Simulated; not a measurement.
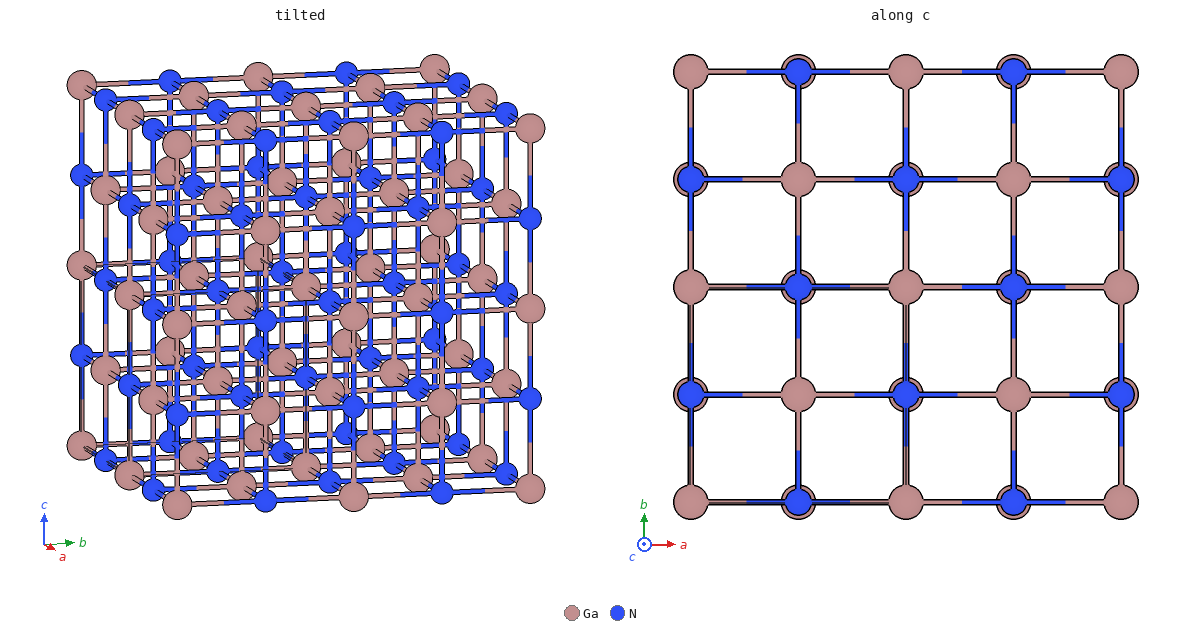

The image is a ball-and-stick drawing of a crystal, viewed slightly off an axis and along the c axis. Solid lines give the conventional unit cell, repeated here 2×2×2 times.

GaN, space group Fm-3m (No. 225), a = 4.29 Å, b = 4.29 Å, c = 4.29 Å, α = 90.00°, β = 90.00°, γ = 90.00°.

Run with DFT LDA, scalar-relativistic, plane waves, PAW and these settings: plane-wave cutoff 420 eV, k-points about 0.21 Å⁻¹ apart, Gaussian smearing of 0.02 eV, no spin polarisation.

**What is the band gap, if any?**

A semiconductor at this level, with a gap of 0.13 eV on the k-mesh (the true edges may lie between mesh points, so the gap can be somewhat smaller).

**What is the computed pressure?**

The computed pressure is -15.7 GPa (stretched: it would shrink).

The cell started as a structure listed in the Materials Project. The cell was then strained or its atoms displaced on purpose. It went into a calculation with the program.

At this level of theory the cell isn't at rest (stretched, at -16 GPa), so its distances can differ from those at equilibrium, the more so the softer the solid.

The LDA single point behind this (2 atoms in its input) took 3.3 s of wall time on one thread (processor not recorded). Launch command: `dft run input.yaml --threads 1 --pin off --max-ram 2560MiB --backend cpu --events-out ev --progress --plain --runs-dir out`. The program was a development build.
